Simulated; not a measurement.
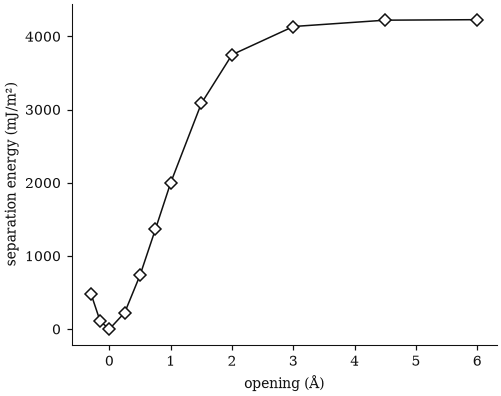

How it was computed, with an electronic-structure code: rigid opening of a crystal across a plane by lengthening cell vector c along the normal, one cut a cell, unrelaxed, by plane-wave density functional theory with PAW datasets, free energies less that of the undisturbed cell; scalar-relativistic. Level: PBEsol, no spin polarisation.

- wave cutoff: 420 eV
- k mesh: 15×15×3
- occupations: Gaussian
- smearing width: 0.15 eV
- k shift: (0, 0, 0) (mesh steps)
- start: relaxed
- height of the cut: 0 (fraction of cell vector c)

The given structure:
```yaml
crystal:
  lattice:
    - [-3.03791, 0.00000, 0.00000]
    - [1.51895, -2.63091, 0.00000]
    - [0.00000, 0.00000, 13.63650]
  atoms:
    - { symbol: Ti, position: [0.66667, 0.33333, 0.91663] }
    - { symbol: Ti, position: [0.33333, 0.66667, 0.41663] }
    - { symbol: Ti, position: [0.33333, 0.66667, 0.75007] }
    - { symbol: Ti, position: [0.66667, 0.33333, 0.25007] }
    - { symbol: Al, position: [0.66667, 0.33333, 0.58335] }
    - { symbol: Al, position: [0.33333, 0.66667, 0.08335] }
    - { symbol: C, position: [0.00000, 0.00000, 0.83335] }
    - { symbol: C, position: [0.00000, 0.00000, 0.33335] }
```

Separation energy against opening for Ti₂AlC, space group P6_3/mmc (No. 194).

The energy levels off at about 4230 mJ/m², the work of separating the two rigid halves, or 2110 mJ/m² for each new face on average. The energy rises on both sides of the starting structure, which is therefore the lowest of these points. The separation energy is 482.1 mJ/m² at opening −0.30 Å and 4229.1 mJ/m² at 6.00 Å; the lowest computed point is at opening 0.00 Å (0.0 mJ/m²), and no other minimum shows. The greatest sampled traction is 25.8 GPa. The opening at greatest traction is 0.75 Å.

Run times: 12 of the runs behind this (PBEsol single point; inputs of 8 atoms) needed 7.8 to 21 s of wall time each (median 14 s), on 2 threads of Arm Neoverse V2. Launch command: `dft run input.yaml --threads 2 --pin off --max-ram 5120MiB --backend cpu --events-out ev --progress --plain --runs-dir out`. The hosts were shared with other jobs. The program was a development build.
